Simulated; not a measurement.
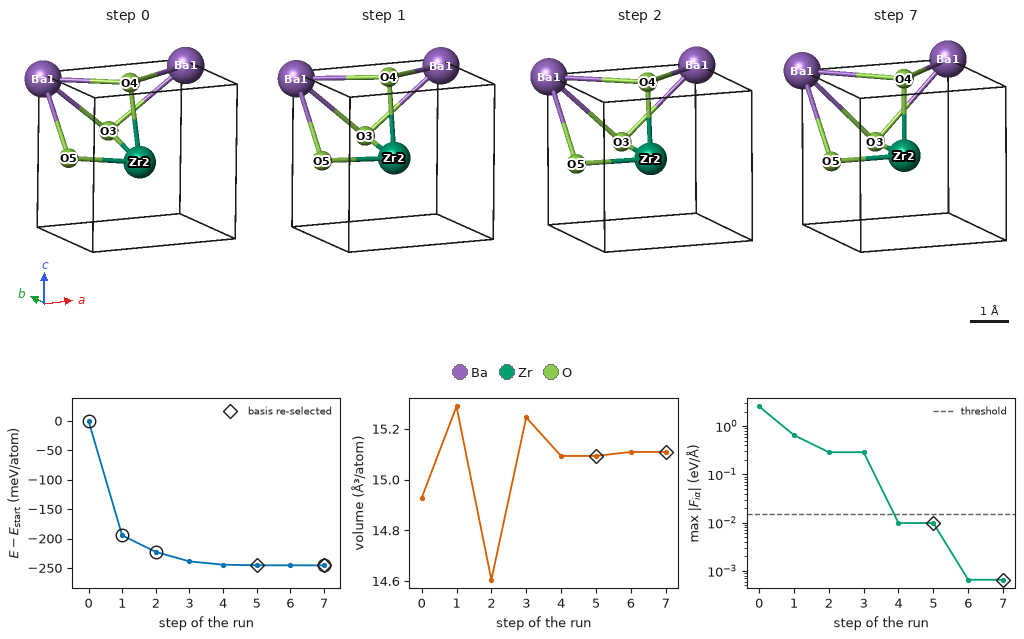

Frames of a relaxation of solid BaZrO₃ (built on the database type) (coarse preliminary run), marked on the history of the run. Style: ball-and-stick. Shown: the cell of the calculation, slightly off an axis.

Level of theory: DFT PBE, scalar-relativistic, plane waves, PAW.

The input:
```yaml
crystal:
  lattice:
    - [4.1625433152, 0.0660995558, 0.0449972735]
    - [0.0660995558, 4.2192737776, -0.0761936886]
    - [0.0449972735, -0.0761936886, 4.2527916703]
  atoms:
    - { symbol: Ba, position: [0.0079053221, -0.0517484678, -0.0326674309] }
    - { symbol: Zr, position: [0.523545823, 0.5147726344, 0.4537010286] }
    - { symbol: O, position: [0.4849799737, -0.0180573156, 0.5843297288] }
    - { symbol: O, position: [0.4713333036, 0.5712276323, 0.96472841] }
    - { symbol: O, position: [1.0122355777, 0.4838055166, 0.5299082636] }
basis:
  ecutwfc: 420
kpoints:
  mp_grid: { grid: [4, 4, 4] }
hamiltonian:
  xc: pbe
scf:
  occupations: { method: gaussian, width: 0.1 }
output:
  forces: true
  stress: true
  eigenvalues: true
relax:
  adjacent_minimum: "off"
  f_tol: 0.015
  max_steps: 120
  cell: { stress_tol: 0.15 }
```

Run as
```bash
dft run input.yaml --threads 1 --pin off --max-ram 2560MiB --backend cpu --events-out ev --progress --plain --runs-dir out
```

**What happens along the run?**

Over 5 accepted moves (7 points after the start) the energy falls by 245 meV per atom. Largest force component: 2.6 eV/Å at the start, 0.00065 eV/Å at the end. The pressure goes from 3.47 to 0.00 GPa. The SCF was repeated twice at an unchanged geometry on a basis and grid sized afresh for the cell, which shifted the energy by 1.1 meV per atom at most. O3 moves most relative to the cell: 0.37 Å roughly along [1 1 −3]. By element the largest moves are O 0.37 Å, Ba 0.26 Å, Zr 0.23 Å. Cell: a 4.163 → 4.227 Å (+1.5 %), b 4.220 → 4.227 Å (+0.2 %), c 4.254 → 4.227 Å (−0.6 %), α 92.1° → 90.0°, β 88.8° → 90.0°, γ 88.2° → 90.0°. Volume +1.2 %. Near-neighbour distances that change, for instance: Ba1–O4 2.462 → 2.988 Å, Ba1–O3 2.553 → 2.988 Å, Ba1–O4 (another image) 3.397 → 2.990 Å, Ba1–O3 (another image) 3.371 → 2.990 Å. Among the angles between lasting bonds that change: Zr2–O3–Zr2 149.4° → 180.0°, O3–Zr2–O3 149.4° → 180.0°, O3–Zr2–O4 111.4° → 90.0°. The space group (tolerance 0.01 Å) goes from P1 (No. 1) to Pm-3m (No. 221). Energy changes below include the shifts from bases selected anew. From step 0 to 1: O4 moves most (0.20 Å), volume +2.4 %, energy −195 meV per atom. From step 1 to 2: Ba1 moves most (0.15 Å), volume −4.5 %, energy −28.1 meV per atom. From step 2 to 7: O atoms move most (0.07 Å), volume +3.5 %, energy −22.8 meV per atom.

Time and hardware: the PBE cell relaxation behind this (5 atoms in its input) took 61 s of wall time on one thread of Arm Neoverse V2, with a peak memory of 0.36 GiB. The host was shared with other jobs. The program was a development build.
